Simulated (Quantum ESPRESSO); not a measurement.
# ErN: 7 runs along one coordinate

System: ErN (2 atoms in the cell).
Method: Kohn-Sham DFT of a periodic cell, PBE, SSSP 1.3 efficiency PBE, spin-polarised (Quantum ESPRESSO 7.5).

The 7 runs differ only in the geometry, by an even scaling of the cell at fixed fractional positions. The structure derives from an entry of the Crystallography Open Database.

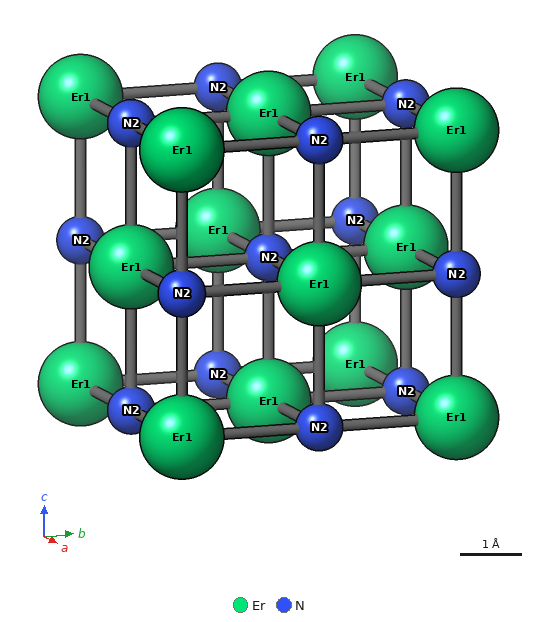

Figure 1. The structure of run 4 (ball-and-stick view of the cell 4 times as large as that of the calculation, set on its symmetry axes, seen slightly off an axis; atoms are numbered from 1 in the order of the input).

### Input of run 4
```
&CONTROL
  calculation = 'scf'
  prefix = 'pwscf'
  outdir = './tmp'
  pseudo_dir = './pseudo'
  tprnfor = .true.
  tstress = .true.
  disk_io = 'nowf'
/
&SYSTEM
  ibrav = 0
  nat = 2
  ntyp = 2
  ecutwfc = 60
  ecutrho = 480
  nbnd = 24
  occupations = 'smearing'
  smearing = 'fd'
  degauss = 0.00367493
  nspin = 2
  starting_magnetization(1) = 0.1364
  starting_magnetization(2) = 0
/
&ELECTRONS
  conv_thr = 4d-10
  electron_maxstep = 120
  mixing_beta = 0.3
/
ATOMIC_SPECIES
Er   167.2590 Er.paw.z_22.atompaw.wentzcovitch.v1.2.upf
N     14.0070 N.pbe-n-radius_5.UPF
CELL_PARAMETERS angstrom
   0.0000000000    2.4240500000    2.4240500000
   2.4240500000    0.0000000000    2.4240500000
   2.4240500000    2.4240500000    0.0000000000
ATOMIC_POSITIONS crystal
Er     0.0000000000    0.0000000000    0.0000000000
N      0.5000000000    0.5000000000    0.5000000000
K_POINTS automatic
9 9 9 0 0 0
```

Command:
```bash
OMP_NUM_THREADS=1 pw.x -in pw.in > pw.out
```

Run 2 differs from it as follows:
```diff
-   0.0000000000    2.4240500000    2.4240500000
-   2.4240500000    0.0000000000    2.4240500000
-   2.4240500000    2.4240500000    0.0000000000
+   0.0000000000    2.3912885515    2.3912885515
+   2.3912885515    0.0000000000    2.3912885515
+   2.3912885515    2.3912885515    0.0000000000
```

### Results, with one run withheld

| run | volume per atom (Å³) | free energy per atom, from the lowest run given (meV) | pressure (GPa) |
| --- | --- | --- | --- |
| 1 | 13.389 | 26.69 | 10.14 |
| 2 | 13.674 | ? | ? |
| 3 | 13.959 | 2.93 | 3.00 |
| 4 | 14.244 | 0.00 | 0.02 |
| 5 | 14.529 | 2.37 | −3.03 |
| 6 | 14.814 | 9.50 | −5.45 |
| 7 | 15.098 | 20.94 | −7.77 |

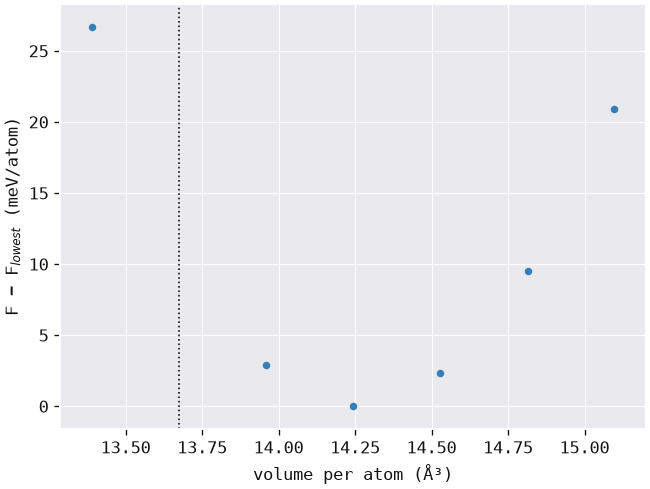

Figure 2. Free energy per atom of the runs given; the dotted line marks run 2.

Estimate the energy of run 2 from the others.

A cubic polynomial in V^(−2/3) (the Birch–Murnaghan form), fitted to the 6 runs given, misses them by at most 0.01 meV per atom. With x = V^(−2/3) − 0.16958 Å⁻², it reads F = 0.14469 − 526.59 x + 5.1015e+05 x² − 3.6608e+05 x³ (meV per atom). At run 2 it gives 11.62 meV per atom, and the run itself gives 11.63. The slope of the fit gives a pressure −dF/dV of 6.62 GPa there, and the run prints 6.33 GPa. The two needn't agree exactly: the fit is approximate, and the printed stress carries an error of its own. The fit has its minimum at 14.255 Å³ per atom, where V d²F/dV² gives 147 GPa: the bulk modulus at this level, since symmetry fixes the shape and the positions.

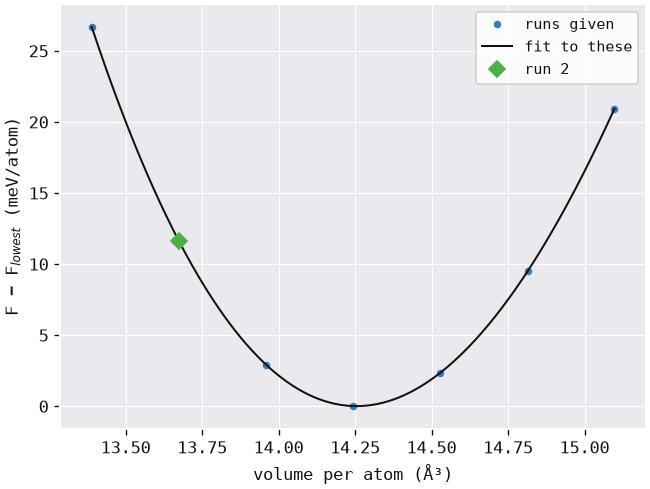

Figure 3. The fit and the withheld run.

### Some lines of the output (run 2)
```
[...]
     total energy              =    -906.29982809 Ry
     total energy              =    -906.30208371 Ry
     total energy              =    -906.30250462 Ry
     total energy              =    -906.30261778 Ry
     total energy              =    -906.30262380 Ry
     total energy              =    -906.30262350 Ry
     total energy              =    -906.30262422 Ry
     total energy              =    -906.30262455 Ry
     total energy              =    -906.30262459 Ry
     the Fermi energy is    16.6684 ev
!    total energy              =    -906.30262459 Ry
     The total energy is F=E-TS. E is the sum of the following terms:
     Computing stress (Cartesian axis) and pressure
          total   stress  (Ry/bohr**3)                   (kbar)     P=       63.32
```

Timing: 7 timed runs behind this (PBE single point; inputs of 2 atoms) took 1.7 to 2.6 min of wall time each (median 1.8 min), on one thread of Arm Neoverse V1. The hosts were shared with other jobs.
